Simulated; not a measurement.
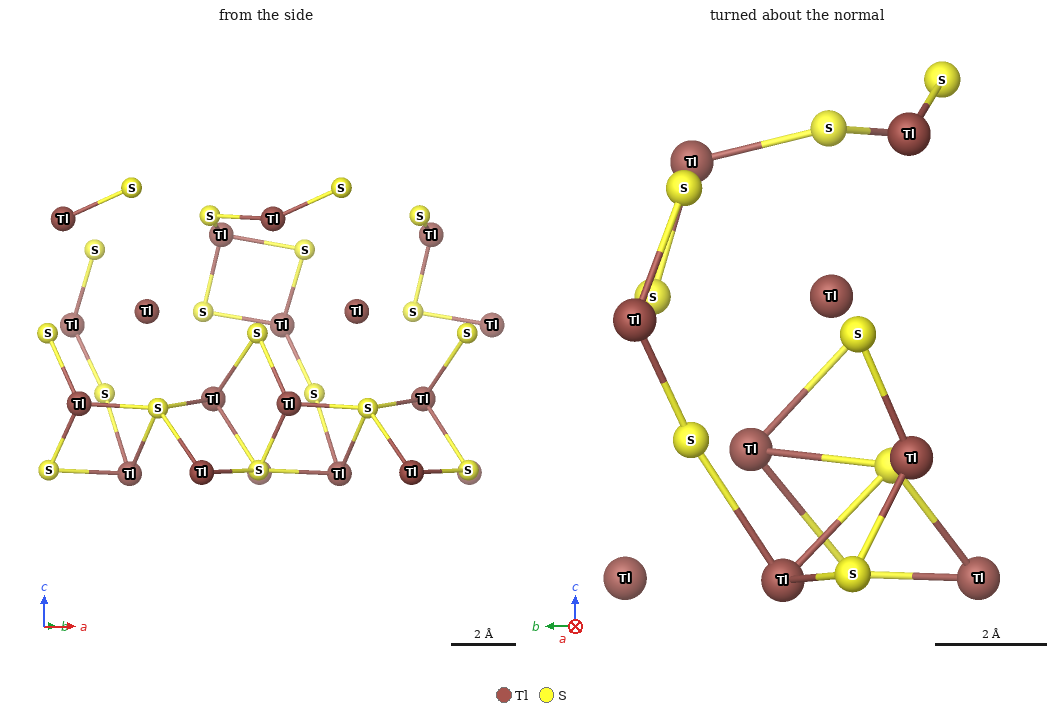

A ball-and-stick picture of a periodic slab, seen from the side and turned about the normal. The surface normal points up in side views; the vacuum is left out. 2×1 cells are drawn in the plane, with atoms at the edges repeated.

The cell holds 8 Tl, 8 S. The slab was cut from bulk TlS (I4/mcm).

> Which species face the vacuum on either side?

The top face ends in S, the bottom face in S and Tl. The faces differ, so the slab can carry a dipole.

> What height do the atoms span?

About 9 Å from the lowest to the highest atom.

> Index the surface.

(1 0 1).

Calculation details: DFT PBE, scalar-relativistic, plane waves, PAW; a kinetic-energy cutoff of 420 eV, k-grid 4×4×1, Gaussian smearing of 0.05 eV, no spin polarisation.

> Give the band edges against the vacuum level at the top face.

The valence edge lies 5.61 eV below it (ionisation potential) and the conduction edge 4.82 eV (electron affinity). These are Kohn-Sham band edges, only estimates of the true removal and addition energies, and on cut faces they can belong to dangling-bond states in place of the bulk bands.

The cell started as a structure as deposited in the Crystallography Open Database, from which, or from its relaxed cell, a slab was cut. The atoms were relaxed in a fixed cell with DFT PBE, scalar-relativistic, plane waves, PAW.

Time and hardware: the PBE relaxation behind this (16 atoms in its input) needed 8.8 min (wall time) on 4 threads of Arm Neoverse V2, with a peak memory of 2.4 GiB. Command: `dft run input.yaml --threads 4 --pin off --max-ram 10240MiB --backend cpu --events-out ev --progress --plain --runs-dir out`. The host was shared, so the time is rough. The program was a development build.
